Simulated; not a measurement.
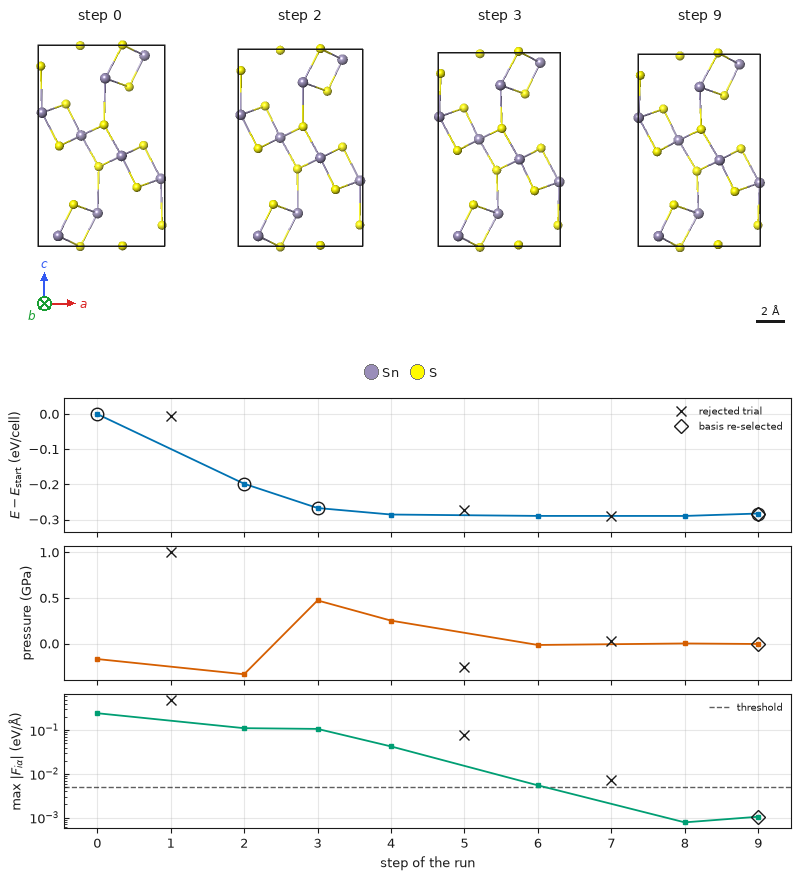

Frames of a relaxation of a crystal of Sn$_{2}$S$_{3}$ (built on the database structure type), marked on the history of the run. A ball-and-stick model of the cell of the calculation, seen along the b axis.

Computed with DFT, PBE-D3(BJ), plane waves, PAW.

Input file:
```yaml
crystal:
  lattice:
    - [9.11779358, 0.0, 0.0]
    - [0.0, 3.76347324, 0.0]
    - [0.0, 0.0, 14.47365181]
  atoms:
    - { symbol: Sn, position: [0.34082655, 0.75, 0.55098051] }
    - { symbol: Sn, position: [0.65917345, 0.25, 0.44901949] }
    - { symbol: Sn, position: [0.84082655, 0.75, 0.94901949] }
    - { symbol: Sn, position: [0.15917345, 0.25, 0.05098051] }
    - { symbol: Sn, position: [0.9699624, 0.75, 0.33553696] }
    - { symbol: Sn, position: [0.0300376, 0.25, 0.66446304] }
    - { symbol: Sn, position: [0.4699624, 0.75, 0.16446304] }
    - { symbol: Sn, position: [0.5300376, 0.25, 0.83553696] }
    - { symbol: S, position: [0.47918754, 0.75, 0.3960156] }
    - { symbol: S, position: [0.52081246, 0.25, 0.6039844] }
    - { symbol: S, position: [0.97918754, 0.75, 0.1039844] }
    - { symbol: S, position: [0.02081246, 0.25, 0.8960156] }
    - { symbol: S, position: [0.83279959, 0.75, 0.50174614] }
    - { symbol: S, position: [0.16720041, 0.25, 0.49825386] }
    - { symbol: S, position: [0.33279959, 0.75, 0.99825386] }
    - { symbol: S, position: [0.66720041, 0.25, 0.00174614] }
    - { symbol: S, position: [0.21970132, 0.75, 0.70752498] }
    - { symbol: S, position: [0.78029868, 0.25, 0.29247502] }
    - { symbol: S, position: [0.71970132, 0.75, 0.79247502] }
    - { symbol: S, position: [0.28029868, 0.25, 0.20752498] }
kpoints:
  mp_grid: { grid: [4, 6, 2] }
hamiltonian:
  xc: pbe
  dispersion: d3bj
scf:
  occupations: { method: fermi_dirac, width: 0.02 }
relax:
  f_tol: 0.005
  cell: {}
output:
  write_density: true
  write_potential: true
  elf: true
  volumetric_format: npy
```

Q: Describe the path.

A: After 5 accepted moves (9 points after the start) the energy has fallen by 0.283 eV per cell of the calculation. Largest force component: 0.25 eV/Å at the start, 0.001 eV/Å at the end. The pressure goes from −0.17 to 0.00 GPa. The line search rejected the trial steps at points 1, 5, 7 of the run, counted from 0. At 1 point the geometry stayed and the basis and grid were re-selected for the new cell (energy shift of 6.9 meV per cell of the calculation at most each time). The largest moves relative to the cell, 0.24 Å, are those of Sn5, Sn6, Sn7 and Sn8. Sn7 goes roughly along [3 0 1]. Largest moves by element: Sn 0.24 Å, S 0.15 Å. The volume changes by −7.5 %, with a 9.118 → 8.785 Å (−3.7 %), b 3.763 → 3.787 Å (+0.6 %), c 14.474 → 13.815 Å (−4.5 %). Near-neighbour distances that change, for instance: Sn5–S11 3.352 → 3.056 Å, Sn5–S13 2.711 → 2.795 Å, Sn5–S18 2.631 → 2.674 Å, Sn1–S9 2.573 → 2.587 Å. The space group stays Pnma (No. 62). Energy changes below include the shifts from bases selected anew. From step 0 to 2: Sn atoms move most (0.09 Å), volume −4.1 %, energy −0.198 eV per cell of the calculation. From step 2 to 3: Sn atoms move most (0.10 Å), volume −3.0 %, energy −69.0 meV per cell of the calculation. From step 3 to 9: Sn atoms move most (0.05 Å), volume −0.5 %, energy −15.7 meV per cell of the calculation.

```json
{"step": "0", "E − E(0), meV/atom": "0.00", "largest force component, eV/Å": "0.2450", "pressure, GPa": "-0.17", "volume, Å³/atom": "24.833", "note": ""}
{"step": "1", "E − E(0), meV/atom": "-0.27", "largest force component, eV/Å": "0.4893", "pressure, GPa": "1.00", "volume, Å³/atom": "22.237", "note": "rejected"}
{"step": "2", "E − E(0), meV/atom": "-9.90", "largest force component, eV/Å": "0.1114", "pressure, GPa": "-0.34", "volume, Å³/atom": "23.822", "note": ""}
{"step": "3", "E − E(0), meV/atom": "-13.36", "largest force component, eV/Å": "0.1072", "pressure, GPa": "0.47", "volume, Å³/atom": "23.098", "note": ""}
{"step": "4", "E − E(0), meV/atom": "-14.28", "largest force component, eV/Å": "0.0426", "pressure, GPa": "0.25", "volume, Å³/atom": "22.891", "note": ""}
{"step": "5", "E − E(0), meV/atom": "-13.62", "largest force component, eV/Å": "0.0795", "pressure, GPa": "-0.25", "volume, Å³/atom": "23.077", "note": "rejected"}
{"step": "6", "E − E(0), meV/atom": "-14.48", "largest force component, eV/Å": "0.0055", "pressure, GPa": "-0.01", "volume, Å³/atom": "22.988", "note": ""}
{"step": "7", "E − E(0), meV/atom": "-14.48", "largest force component, eV/Å": "0.0072", "pressure, GPa": "0.03", "volume, Å³/atom": "22.970", "note": "rejected"}
{"step": "8", "E − E(0), meV/atom": "-14.48", "largest force component, eV/Å": "0.0008", "pressure, GPa": "0.00", "volume, Å³/atom": "22.981", "note": ""}
{"step": "9", "E − E(0), meV/atom": "-14.14", "largest force component, eV/Å": "0.0010", "pressure, GPa": "0.00", "volume, Å³/atom": "22.981", "note": "same geometry, new basis"}
```

Timing: the PBE-D3(BJ) relaxation behind this (20 atoms in its input) took 94 s of wall time on one NVIDIA H100 GPU, with 2 threads of AMD EPYC 7R13 (Zen 3). The host was shared, so the time is rough. The program was a development build.
